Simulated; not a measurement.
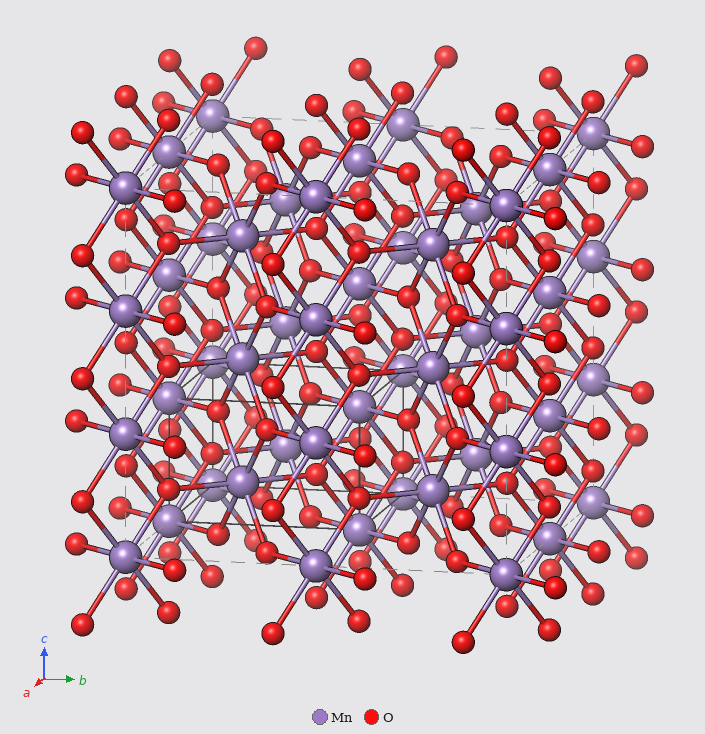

An orthographic ball-and-stick view of the structure, slightly off an axis. The solid frame is a single conventional unit cell within a 2×2×3 block. Some neighbours outside the box are added.

The box has a = 4.331 Å, b = 4.462 Å, c = 2.862 Å, α = 90.00°, β = 90.00°, γ = 90.00°.

The composition is MnO2.

Determine the space group.

Answer. Pnnm (No. 58), with Mn on 2a and O on 4g.

What does the coordination shell of O look like?

Answer. Each O has three Mn at about 1.9 Å.

To which atoms is each Mn bonded?

Answer. Each Mn has six O in a distorted octahedral arrangement at about 1.9 Å. Some metal-metal contacts may not be counted.

Is the bonded network molecular, chain-like, layered or three-dimensional?

Answer. The bonds build a three-dimensional framework.

The model was built from a structure listed in the Materials Project. Earlier steps of the study may have refined or changed the cell and positions. It was run through an electronic-structure code as a DFT input.

At this level of theory the cell isn't at rest (compressed, at 6 GPa), so its distances can differ from those at equilibrium, the more so the softer the solid.

Timing: a run of the PBE single point behind this (6 atoms in its input) needed 67 s on one thread of Arm Neoverse V1, with a peak memory of 0.68 GiB. Command: `dft run input.yaml --threads 1 --pin off --max-ram 2560MiB --backend cpu --events-out ev --progress --plain --runs-dir out`. The host was shared with other jobs. The program was a development build.
